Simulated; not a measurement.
# Calculations on HfSiSe

### Relaxation

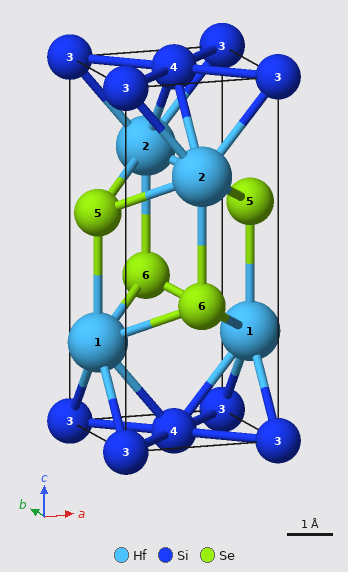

Starting structure of solid HfSiSe (set up in P4/nmm). Style: ball-and-stick. Shown: the cell of the calculation, slightly off an axis.

Level of theory: DFT PBEsol, scalar-relativistic, plane waves, PAW.

Input
```yaml
crystal:
  lattice:
    - [3.63, 0.0, 0.0]
    - [0.0, 3.63, 0.0]
    - [0.0, 0.0, 8.32]
  atoms:
    - { symbol: Hf, position: [0.0, 0.5, 0.259] }
    - { symbol: Hf, position: [0.5, 0.0, 0.741] }
    - { symbol: Si, position: [0.0, 0.0, 0.0] }
    - { symbol: Si, position: [0.5, 0.5, 0.0] }
    - { symbol: Se, position: [0.0, 0.5, 0.615] }
    - { symbol: Se, position: [0.5, 0.0, 0.385] }
basis:
  ecutwfc: 420
kpoints:
  mp_grid: { grid: [10, 10, 4] }
hamiltonian:
  xc: pbesol
scf:
  occupations: { method: gaussian, width: 0.1 }
output:
  forces: true
  stress: true
  eigenvalues: true
relax:
  adjacent_minimum: "off"
  f_tol: 0.005
  max_steps: 80
  cell: { stress_tol: 0.05 }
```

Run as
```bash
dft run input.yaml --threads 1 --pin off --max-ram 2560MiB --backend cpu --events-out ev --progress --plain --runs-dir out
```

Q: Predict the outcome.

A: Over 4 accepted moves (6 points after the start) the energy falls by 96.5 meV per cell of the calculation. Largest force component: 0.4 eV/Å at the start, 0.0012 eV/Å at the end. Pressure: −5.20 GPa at the start and 0.01 GPa at the end. The line search rejected the trial step at point 1 of the run, counted from 0. At 1 point the geometry stayed and the basis and grid were re-selected for the new cell (energy shift of 0.7 meV per cell of the calculation at most each time). The largest moves relative to the cell, 0.049 Å, are those of Se5 and Se6. Se6 goes along −c. Largest moves by element: Se 0.049 Å, Hf 0.031 Å. Si stays in place. Cell: a = b 3.630 → 3.573 Å (−1.6 %), c 8.320 → 8.274 Å (−0.6 %). Volume −3.7 %. Some distances before and after: Hf1–Se5 2.962 → 3.025 Å, Hf1–Si3 2.817 → 2.766 Å, Hf1–Se6 2.773 → 2.726 Å, Si3–Si4 2.567 → 2.526 Å. The space group stays P4/nmm (No. 129). Cost: 120 s on 1 thread of Intel(R) Xeon(R) 6975P-C (Granite Rapids) (shared host), peak memory 0.64 GiB.

After the run, drawn alike:

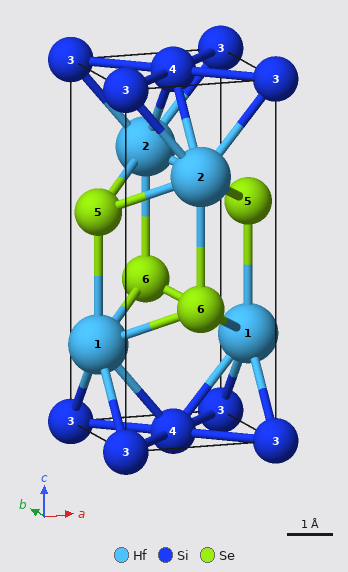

### Relaxation

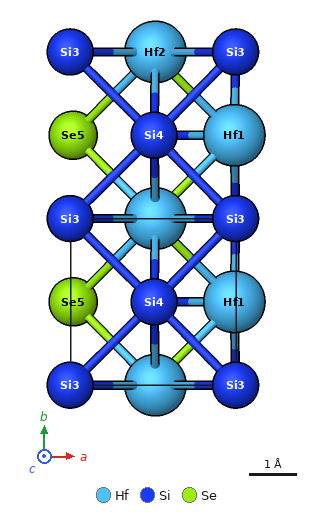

Solid HfSiSe (set up in P2_1/m), before the relaxation. Style: ball-and-stick. Shown: the cell of the calculation, repeated 1 × 2 × 1 with one cell outlined, along the c axis.

Case: shear of c along a, cell held, atoms relaxed: +12.0 %.

Level of theory: DFT PBEsol, scalar-relativistic, plane waves, PAW.

Input
```yaml
crystal:
  lattice:
    - [3.5727309642, 0.0, 0.0]
    - [0.0, 3.5727309642, 0.0]
    - [0.9928762538, 0.0, 8.2739687815]
  atoms:
    - { symbol: Hf, position: [-0.0115076949, 0.5, 0.2549809636] }
    - { symbol: Hf, position: [0.5115076949, 0.0, 0.7450190364] }
    - { symbol: Si, position: [-0.0037020653, 0.0, 0.0007426088] }
    - { symbol: Si, position: [0.5037020653, 0.5, -0.0007426088] }
    - { symbol: Se, position: [0.014267176, 0.5, 0.6218106377] }
    - { symbol: Se, position: [0.485732824, 0.0, 0.3781893623] }
basis:
  ecutwfc: 420
kpoints:
  mp_grid: { grid: [10, 10, 4] }
hamiltonian:
  xc: pbesol
scf:
  occupations: { method: gaussian, width: 0.1 }
output:
  forces: true
  stress: true
  eigenvalues: true
relax:
  adjacent_minimum: "off"
  f_tol: 0.008
  max_steps: 40
```

Run as
```bash
dft run input.yaml --threads 1 --pin off --max-ram 2560MiB --backend cpu --events-out ev --progress --plain --runs-dir out
```

Question: Predict the outcome.

Answer: Over 3 accepted moves (4 points after the start) the energy falls by 7.4 meV per cell of the calculation. The largest force component goes from 0.15 to 0.0031 eV/Å. The line search rejected the trial step at point 1 of the run, counted from 0. The largest moves, 0.034 Å, are those of Se5 and Se6. Se6 goes roughly along [−3 0 −1]. Largest moves by element: Se 0.034 Å, Hf 0.022 Å, Si 0.009 Å. The cell doesn't change. Among the contacts that change: Hf1–Se5 3.069 → 3.093 Å, Hf1–Si4 2.645 → 2.665 Å, Hf1–Si4 (another image) 2.902 → 2.886 Å, Hf1–Se6 2.799 → 2.789 Å. Cost: 2.2 min on 1 thread of Intel(R) Xeon(R) 6975P-C (Granite Rapids), on a shared host, peak memory 0.83 GiB.

### Series

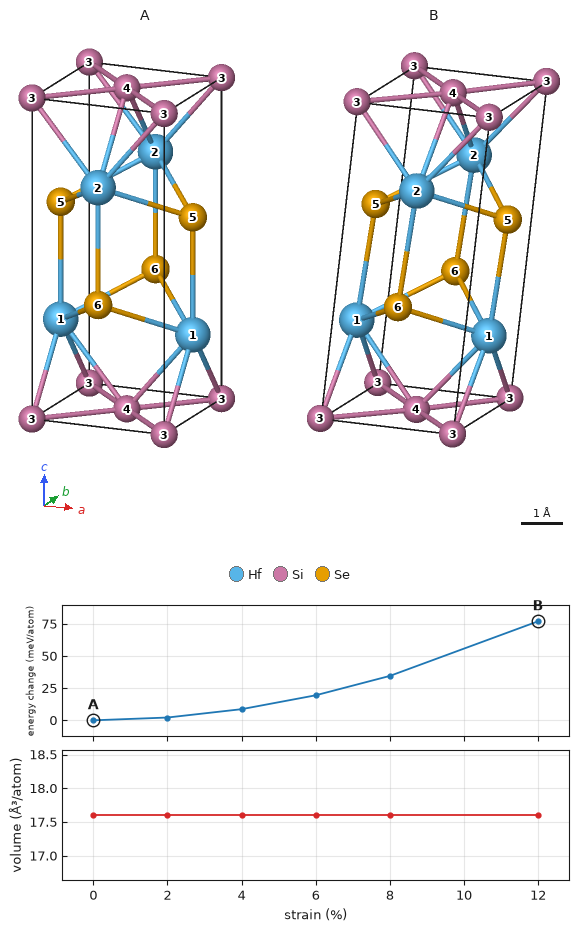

Members of a series of calculations on a crystal of HfSiSe (set up in P4/nmm), marked on the first curve. The picture is a ball-and-stick view of the cell of the calculation, seen slightly off an axis.

Computed with DFT PBEsol, scalar-relativistic, plane waves, PAW. (plane-wave cutoff 420 eV; k-point mesh 10 × 10 × 4; occupations gaussian; smearing width 0.1 eV; no spin polarisation)

Which kind of strain is it, and how does the structure respond?

Shear of c along a, cell held, atoms relaxed. A (strain 0.0 %): energy change 0.0 meV/atom, volume 17.60 Å³ per atom. B (strain 12.0 %): energy change 77.0 meV/atom, volume 17.60 Å³ per atom. The rest compares A with B. The drawn cell changes at constant volume: a = b unchanged at 3.573 Å, c 8.274 → 8.333 Å (+0.7 %), β 90.0° → 83.2°. Some distances before and after: Hf–Si 2.766 → 2.665 to 2.886 Å, Hf–Se 2.726 → 2.655 to 2.789 Å, Hf–Se 3.025 → 3.093 Å.
